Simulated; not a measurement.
The calculation's input:

```
crystal:
  lattice:
    - [2.7796830103, 0.0, 0.0]
    - [0.0, 2.7796830103, 0.0]
    - [0.0, 0.0, 7.52692754]
  atoms:
    - { symbol: Al, position: [0.0, 0.0, 0.5] }
    - { symbol: Al, position: [0.5, 0.5, 0.2206884218] }
    - { symbol: Al, position: [0.5, 0.5, 0.7793115782] }
    - { symbol: Cu, position: [0.0, 0.0, 0.0] }
basis:
  ecutwfc: 420
kpoints:
  mp_grid: { grid: [18, 18, 8] }
hamiltonian:
  xc: pbesol
scf:
  occupations: { method: gaussian, width: 0.1 }
output:
  forces: true
  stress: true
  eigenvalues: true
  write_density: true
  write_potential: true
  elf: true
  volumetric_format: npy
relax:
  adjacent_minimum: "off"
  f_tol: 0.008
  max_steps: 40
```

Launched as:

```sh
dft run input.yaml --threads 1 --pin off --max-ram 2560MiB --backend cpu --events-out ev --progress --plain --runs-dir out
```

Below, planes, directions and counts refer to the conventional cell (a = 2.78 Å, b = 2.78 Å, c = 7.53 Å, α = 90.00°, β = 90.00°, γ = 90.00°).

Space group P4/mmm; a structure from a database of computed crystals, not necessarily the ambient phase; changed on purpose from its base cell (strain along c alone, the other axes held, atoms relaxed: -1.0 %); computed without spin polarisation.

Level of theory: DFT PBEsol, scalar-relativistic, plane waves, PAW.

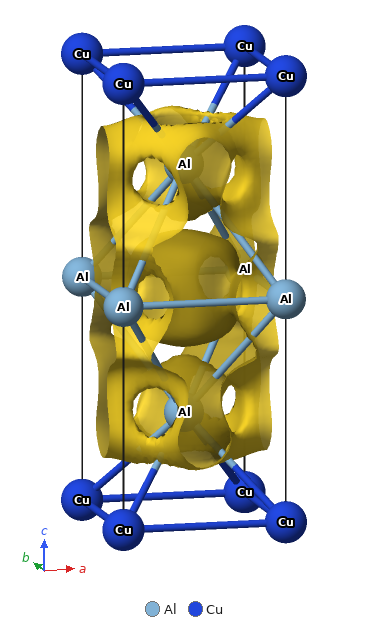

Al₃Cu. Isosurface of the ELF at 0.55 (yellow), seen slightly off an axis. Core shells and regions of very low density are left out. Sticks mark near contacts.

### Identify the bonds, lone pairs and shells in this picture.

At this value the surface marks out sheets that run through the cell in two directions, counted in one cell of 4 atoms. Regions shared between cells count once. Profiles from the grid: Al–Cu (2.58 Å): the ELF is about 0.45 at the midpoint. Al–Al (2.78 Å): the ELF peaks at about 0.65 between the atoms.

### Metal or insulator at this level of theory?

It has no gap at the Fermi level in this calculation.

Cost: the PBEsol relaxation behind this (4 atoms in its input) needed 42 s of wall time on one thread of Arm Neoverse V2, with a peak memory of 0.51 GiB. The host was shared, so the time is rough. The program was a development build.
